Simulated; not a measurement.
Band-structure calculation, with input and output: Sr₂GaSbO₆ (part 1 of 2)

Sr₂GaSbO₆ (10 atoms in the cell), computed with DFT HSE06, scalar-relativistic, plane waves, PAW, no spin polarisation (unnamed code).

The structure derives from a Materials Project entry. Figures and captions count atoms from 1; the log counts them from 0 in places.

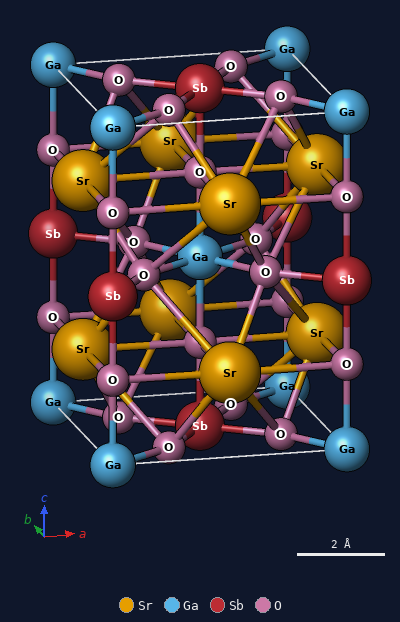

The input geometry (ball-and-stick view of the cell 2 times as large as that of the calculation, set on its symmetry axes, seen slightly off an axis).

### Summary

- outcome: converged
- space group (tolerance 0.01 Å): I4/m (87)
- electrons treated: 84
- free energy: −20776.4545 eV
- Fermi energy: 9.490 eV
- gap on the k-point mesh: 2.85 eV
- gap on the band path: 2.85 eV
- pressure: −6.76 GPa
- largest force (length of the vector): 0.395 eV/Å
- hardware: 8 threads of Intel Xeon @ 2.50GHz (Skylake/Cascade Lake), 189 GiB of memory available, shared host
- wall time: 26 min (CPU time 2.7 h)
- peak memory: 7.4 GiB

Warnings of the run: the exchange loop's threshold is looser than advised for the stress; the SCF threshold is looser than advised for the printed stress. Spin-orbit coupling is left out, which matters for Sb. The cell is under a tension of 6.8 GPa at this level, so it is not at its equilibrium volume.

### The input
```yaml
crystal:
  lattice:
    - [-2.794727069, 2.794727069, 4.0533637546]
    - [2.794727069, -2.794727069, 4.0533637546]
    - [2.794727069, 2.794727069, -4.0533637546]
  atoms:
    - { symbol: Sr, position: [0.75, 0.25, 0.5] }
    - { symbol: Sr, position: [0.25, 0.75, 0.5] }
    - { symbol: Ga, position: [0.0, 0.0, 0.0] }
    - { symbol: Sb, position: [0.5, 0.5, 0.0] }
    - { symbol: O, position: [0.7934580333, 0.7073318474, 0.5007898808] }
    - { symbol: O, position: [0.2926681526, 0.7934580333, 0.0861261859] }
    - { symbol: O, position: [0.7073318474, 0.2065419667, 0.9138738141] }
    - { symbol: O, position: [0.2065419667, 0.2926681526, 0.4992101192] }
    - { symbol: O, position: [0.7479354091, 0.7479354091, 0.0] }
    - { symbol: O, position: [0.2520645909, 0.2520645909, 0.0] }
basis:
  ecutwfc: 420
kpoints:
  mp_grid: { grid: [6, 6, 6] }
  band_path:
    path:
      - [[0.0, 0.0, 0.0], [0.0, 0.0, 0.5], [0.25, 0.25, 0.25], [0.0, 0.5, 0.0], [0.0, 0.0, 0.0], [0.5, 0.5, -0.5], [0.36884684, 0.63115316, -0.36884684]]
      - [[-0.36884684, 0.36884684, 0.36884684], [0.0, 0.0, 0.0]]
      - [[0.0, 0.0, 0.5], [-0.23769369, 0.23769369, 0.5]]
      - [[0.5, 0.5, -0.23769369], [0.5, 0.5, -0.5]]
    npoints: 4
hamiltonian:
  xc: hse06
scf:
  occupations: { method: gaussian, width: 0.02 }
output:
  forces: true
  stress: true
  eigenvalues: true
  populations: true
  dos: { projected: true, de: 0.02 }
  bader: false
  write_density: true
  write_potential: true
  elf: true
  volumetric_format: npy
```

Run as:
```bash
dft run input.yaml --threads 8 --pin off --max-ram 22528MiB --backend cpu --events-out ev --progress --plain --runs-dir out
```

### The program's output
```
Warning: output.stress: scf.convergence.dr2_threshold = 1e-7 eV (the SCF's general default) is looser than the 1e-9 eV advised for a printed stress (1e-10 eV for each atom of the cell: 10). What an SCF threshold leaves in a stress goes as its square root, and in the free energy as the threshold itself, and one threshold admits the most on a small cell: of the crystals measured, under no hybrid functional and no lock of the moments, on runs that ended without the residual-converged pass, on stresses that held no estimate of that error, the worst erred by over 100 MPa in a component at 1e-7 eV an atom and by under 5 at 1e-10. Set scf.convergence.dr2_threshold to 1e-9 eV or tighter. The threshold is an SCF's pass mark: one that does not reach it within its budget of iterations ends unconverged, or closes short of it on a stop that the run arms, and scf.convergence.dr2_threshold's page says what that costs each kind of run
Warning: output.stress: scf.exx.energy_threshold = 1e-6 eV is looser than the 1e-7 eV advised for a stress under a hybrid functional (1e-8 eV for each atom of the cell: 10). Every SCF of the exchange loop can meet its threshold on dr2 while the loop round them stops early: no threshold on dr2 bounds what that leaves in the stress. Set scf.exx.energy_threshold to 1e-7 eV or tighter. The threshold is the loop's pass mark: a loop that does not reach it within its budget of cycles ends unconverged, and scf.exx.energy_threshold's page has the law
Engine: dft, x86_64-unknown-linux-gnu
Pseudopotentials: kind: paw
Pseudopotential: Sr, paw, valence charge 10, recommended cutoff 420 eV (normal), Sr.paw
Pseudopotential: Ga, paw, valence charge 13, recommended cutoff 420 eV (normal), Ga.paw
Pseudopotential: Sb, paw, valence charge 15, recommended cutoff 420 eV (normal), Sb.paw
Pseudopotential: O, paw, valence charge 6, recommended cutoff 420 eV (normal), O.paw
Functional definition: HSE06
  parameter a = 0.25
  parameter omega = 0.11/bohr
  exchange = pbe_x - a*pbe_x_sr(omega) + a*exact_x_sr(omega)
  correlation = pbe_c
Crystal: 10 atoms, lattice volume = 126.635 Å³
Basis set: ecut = 420 eV, 2469 PW (Γ), exchange–correlation on 80×80×80 points (8 copies of the dense FFT grid, shifted against one another)
Bands: 52, of which v1, the nominal top of the filled ones, is band 42 counted from 1 (41 counted from 0)
Symmetry: 8 space group operations
Space group: I4/m (ITA 87), of the structure as read, at distance tolerance 5.0e-5 Å
k-points: 36 of 216
Non-local potential: Sr, projectors of the file, l = 0: 3, l = 1: 2, l = 2: 2
Non-local potential: Ga, projectors of the file, l = 0: 2, l = 1: 2, l = 2: 3, l = 3: 1
Non-local potential: Sb, projectors of the file, l = 0: 2, l = 1: 2, l = 2: 2, l = 3: 2
Non-local potential: O, projectors of the file, l = 0: 2, l = 1: 2, l = 2: 1
PAW form: soft (Blöchl's): semilocal exchange-correlation on the pseudo side does not see the compensation charge
PAW frozen core: Sr, regenerated for the run's functional, and the local potential with it (the file was generated under x = pbe(κ = 0.804, μ = 0.2195149727645171), c = pbe(β = 0.06672455060314922))
PAW frozen core: Ga, regenerated for the run's functional, and the local potential with it (the file was generated under x = pbe(κ = 0.804, μ = 0.2195149727645171), c = pbe(β = 0.06672455060314922))
PAW frozen core: Sb, regenerated for the run's functional, and the local potential with it (the file was generated under x = pbe(κ = 0.804, μ = 0.2195149727645171), c = pbe(β = 0.06672455060314922))
PAW frozen core: O, regenerated for the run's functional, and the local potential with it (the file was generated under x = pbe(κ = 0.804, μ = 0.2195149727645171), c = pbe(β = 0.06672455060314922))
PAW one-centre angular grid: Sr, 110 points (default); XC on 64 Gauss nodes
PAW one-centre angular grid: Ga, 590 points (default); XC on 64 Gauss nodes
PAW one-centre angular grid: Sb, 590 points (default); XC on 64 Gauss nodes
PAW one-centre angular grid: O, 110 points (default); XC on 96 Gauss nodes
Initial density: superposition of atomic densities (neutral atoms: chi_scale 0, normalization atom), corrected by the library's trained network
Initial wavefunctions: pseudopotential atomic-orbital guess
Functional: x = pbe(κ = 0.804, μ = 0.2195149727645171), c = pbe(β = 0.06672455060314922), warm-up for x = pbe(κ = 0.804, μ = 0.2195149727645171) + 0.25 (exact − pbe) at short range (hse, ω = 0.20786987370883472 Å⁻¹), c = pbe(β = 0.06672455060314922); HSE06 as pw.x's `hse` composes it (authors' and Libxc's form: `xc: wpbeh`)
SCF iter   1: F=—  HF=-20767.523818 eV  |F-HF|=—  |Δ(HF+E_count)|=         —  Δρ=1.51e-3  dr2=3.07e-3  ethr=1.77e-3  ⟨swp⟩=15.4  Hψ=9949  notcnv=1
preconditioner: auto → none  [insulator: Δε(μ)=1.365 eV  Ē_g=18.247 eV  σ=0.020 eV  W_gap=1.00  n_scr=26 (ndim 8)  ℏωp=29.5 eV  f_vac=0.001  D(μ)=0.00/eV (n_scr^D=0)]
iter 2 solved again at ethr=2.18e-7 eV; its pass at ethr=3.66e-6 eV (dr2=1.83e-4 eV) is discarded
SCF iter   2: F=-20767.525942 eV  HF=-20767.525642 eV  |F-HF|=3.00e-4  |Δ(HF+E_count)|=   1.82e-3  Δρ=5.77e-4  dr2=1.82e-4  ethr=2.18e-7  ⟨swp⟩=2.6  Hψ=9791  notcnv=0  defer=10
SCF 1 stopped early in 2 iterations: F = -20767.525942 eV  dr2 = 1.82e-4
  greatest PAW one-centre occupation: 0.997 electrons in one spin orbital (limit 2), on the Ga atom at site 2 (counted from 0), in its partial waves of l = 2
Initial density: handed on by an earlier stage of this run
Initial wavefunctions: those handed on with the density
Functional: x = pbe(κ = 0.804, μ = 0.2195149727645171) + 0.25 (exact − pbe) at short range (hse, ω = 0.20786987370883472 Å⁻¹), c = pbe(β = 0.06672455060314922); HSE06 as pw.x's `hse` composes it (authors' and Libxc's form: `xc: wpbeh`)
Exchange kernel: α = 0.2500, screened, ω = 0.2079 Å⁻¹, Wigner–Seitz truncation, v(0) = 1046.9319 eV·Å³, q-mesh 6×6×6, nearest image of the exchange supercell L = 33.54 Å, pair-density grid 24×24×24, without the augmentation charges, whose exchange is taken in its separable form by FFT convolution over the k-point mesh (sized by the pseudopotential files, 32×32×32 at the most), smooth part of the exact exchange by density-matrix convolution
Frozen-core exchange: fock
SCF iter   1: F=—  HF=-20776.457002 eV  |F-HF|=—  |Δ(HF+E_count)|=         —  Δρ=1.09e-2  dr2=1.04e-1  ethr=2.17e-6  ⟨swp⟩=7.0  Hψ=9102  notcnv=0
preconditioner: auto → none  [insulator: Δε(μ)=2.855 eV  Ē_g=18.345 eV  σ=0.020 eV  W_gap=1.00  n_scr=26 (ndim 8)  ℏωp=27.6 eV  f_vac=0.001  D(μ)=0.00/eV (n_scr^D=0)]
SCF iter   2: F=—  HF=-20776.422510 eV  |F-HF|=—  |Δ(HF+E_count)|=   3.45e-2  Δρ=5.59e-3  dr2=1.83e-2  ethr=2.17e-6  ⟨swp⟩=5.0  Hψ=7436  notcnv=0
SCF iter   3: F=—  HF=-20776.456821 eV  |F-HF|=—  |Δ(HF+E_count)|=   3.43e-2  Δρ=3.13e-3  dr2=8.17e-3  ethr=2.17e-6  ⟨swp⟩=4.7  Hψ=6647  notcnv=0
SCF iter   4: F=—  HF=-20776.454525 eV  |F-HF|=—  |Δ(HF+E_count)|=   2.30e-3  Δρ=7.92e-4  dr2=4.99e-4  ethr=2.17e-6  ⟨swp⟩=3.9  Hψ=4705  notcnv=0
SCF iter   5: F=—  HF=-20776.455498 eV  |F-HF|=—  |Δ(HF+E_count)|=   9.73e-4  Δρ=6.11e-4  dr2=4.25e-4  ethr=4.25e-7  ⟨swp⟩=4.2  Hψ=4901  notcnv=0
SCF iter   6: F=—  HF=-20776.455387 eV  |F-HF|=—  |Δ(HF+E_count)|=   1.11e-4  Δρ=1.81e-4  dr2=5.70e-5  ethr=4.25e-7  ⟨swp⟩=4.0  Hψ=4436  notcnv=0
SCF iter   7: F=-20776.455371 eV  HF=-20776.455372 eV  |F-HF|=1.00e-6  |Δ(HF+E_count)|=   1.43e-5  Δρ=3.51e-5  dr2=2.71e-6  ethr=5.03e-8  ⟨swp⟩=3.0  Hψ=4163  notcnv=0
SCF 2 stopped early in 7 iterations: F = -20776.455371 eV  dr2 = 2.71e-6
  Residual-converged pass: ⟨swp⟩=4.0  Hψ=5987  notcnv=0  max |occ|·‖R‖ = 5.9e-6 eV (tolerance 6.7e-6 eV)  dr2=2.69e-6  dr2_onsite=9.56e-8  max |Δocc| = 0.0e0
hybrid outer 1: dexx = +4.117e-2 eV, tail = 1.56e-4 eV
Exchange kernel: α = 0.2500, screened, ω = 0.2079 Å⁻¹, Wigner–Seitz truncation, v(0) = 1046.9319 eV·Å³, q-mesh 6×6×6, nearest image of the exchange supercell L = 33.54 Å, pair-density grid 24×24×24, without the augmentation charges, whose exchange is taken in its separable form by FFT convolution over the k-point mesh (sized by the pseudopotential files, 32×32×32 at the most), smooth part of the exact exchange by density-matrix convolution
Frozen-core exchange: fock
SCF iter   1: F=—  HF=-20776.454496 eV  |F-HF|=—  |Δ(HF+E_count)|=         —  Δρ=4.92e-5  dr2=1.85e-6  ethr=9.31e-7  ⟨swp⟩=6.0  Hψ=4493  notcnv=0
preconditioner: auto → none  [insulator: Δε(μ)=2.850 eV  Ē_g=18.280 eV  σ=0.020 eV  W_gap=1.00  n_scr=26 (ndim 8)  ℏωp=27.6 eV  f_vac=0.002  D(μ)=0.00/eV (n_scr^D=0)]
SCF iter   2: F=—  HF=-20776.454499 eV  |F-HF|=—  |Δ(HF+E_count)|=   3.72e-6  Δρ=3.33e-5  dr2=4.90e-7  ethr=1.91e-9  ⟨swp⟩=4.5  Hψ=6282  notcnv=0  defer=1
SCF iter   3: F=—  HF=-20776.454499 eV  |F-HF|=—  |Δ(HF+E_count)|=   8.60e-8  Δρ=1.40e-5  dr2=8.61e-8  ethr=5.30e-10  ⟨swp⟩=3.1  Hψ=3682  notcnv=0
SCF iter   4: F=—  HF=-20776.454499 eV  |F-HF|=—  |Δ(HF+E_count)|=   2.02e-7  Δρ=6.76e-6  dr2=3.34e-8  ethr=7.88e-11  ⟨swp⟩=5.3  Hψ=5623  notcnv=0  defer=3
SCF iter   5: F=-20776.454499 eV  HF=-20776.454499 eV  |F-HF|=6.66e-10  |Δ(HF+E_count)|=   1.00e-8  Δρ=8.28e-7  dr2=9.20e-10  ethr=3.85e-11  ⟨swp⟩=3.7  Hψ=4156  notcnv=0
SCF 3 converged in 5 iterations: F = -20776.454499 eV  dr2 = 9.20e-10
  Residual-converged pass: ⟨swp⟩=4.0  Hψ=5085  notcnv=0  max |occ|·‖R‖ = 9.8e-7 eV (tolerance 9.9e-7 eV)  dr2=9.44e-10  dr2_onsite=4.61e-11  max |Δocc| = 0.0e0
```

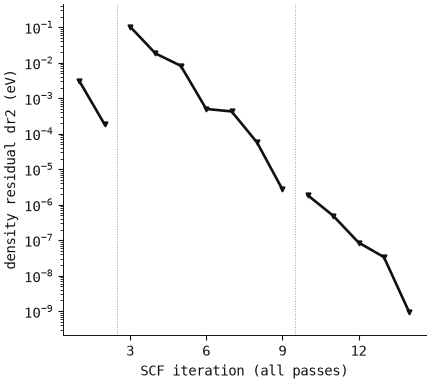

Convergence of the self-consistent field: density residual dr2 against the SCF iteration. The run starts with a semilocal functional; after that each stretch between dotted lines is one SCF of the hybrid functional between two exact rebuilds of the exchange operator by the outer loop. Early passes are stopped at a loose threshold. The passes take 2, 7 and 5 iterations.
